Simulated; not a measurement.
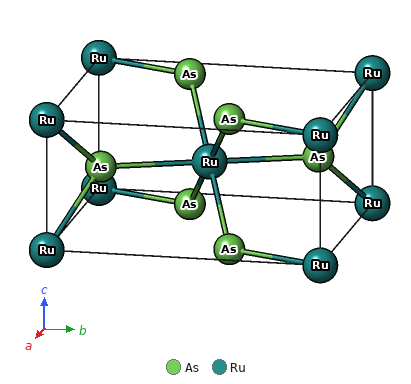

This ball-and-stick model is shown slightly off an axis. Lines trace the edges of the conventional unit cell. Cell: a = 5.39 Å, b = 6.13 Å, c = 2.95 Å, α = 90.00°, β = 90.00°, γ = 90.00°.

The model was built from a structure as deposited in the Crystallography Open Database. Earlier steps of the study, as a rule a relaxation of our own, may have changed the cell and positions, so they can lie some per cent off the listed ones. A calculation with the program used it as input.

Question: What is this?

Answer: The formula is As₂Ru. The space group is Pnnm (No. 58); the lattice is primitive orthorhombic. With Z = 2, the cell contains 4 As, 2 Ru. Each As atom has three Ru and one As (about 2.4 Å to Ru, 2.5 Å to As) around it. About every Ru there are six As in a distorted octahedral arrangement at about 2.4 Å. Not all metal-metal contacts are counted. The bonds build a three-dimensional framework.

Level of theory and settings: unnamed code, DFT LDA, scalar-relativistic, plane waves, PAW, E_cut = 420 eV, an 8×6×12 k-point mesh, Gaussian smearing of 0.02 eV, no spin polarisation.

Question: What is the electronic character?

Answer: A semiconductor at this level, with a gap of 0.43 eV, indirect.

Question: What are the atomic charges by Bader's partition?

Answer: As +0.04 e; Ru -0.08 e.

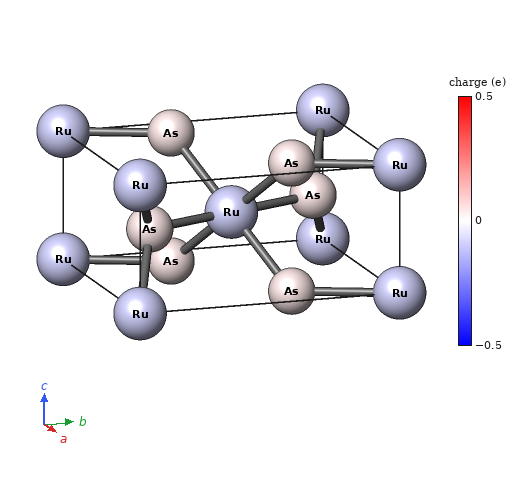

The atoms coloured by those charges. The run's cell of 6 atoms is drawn.

Question: Does the calculation find this structure at rest?

Answer: Yes. The largest force is 0.01 eV/Å. The pressure is 0.0 GPa, close to zero.

A run of the LDA single point behind this (6 atoms in its input) took 3.8 min of wall time on one thread of Arm Neoverse V1, with a peak memory of 1.3 GiB. Command: `dft run input.yaml --threads 1 --pin off --max-ram 2560MiB --backend cpu --events-out ev --progress --plain --runs-dir out`. The host was shared, and the program was a development build.
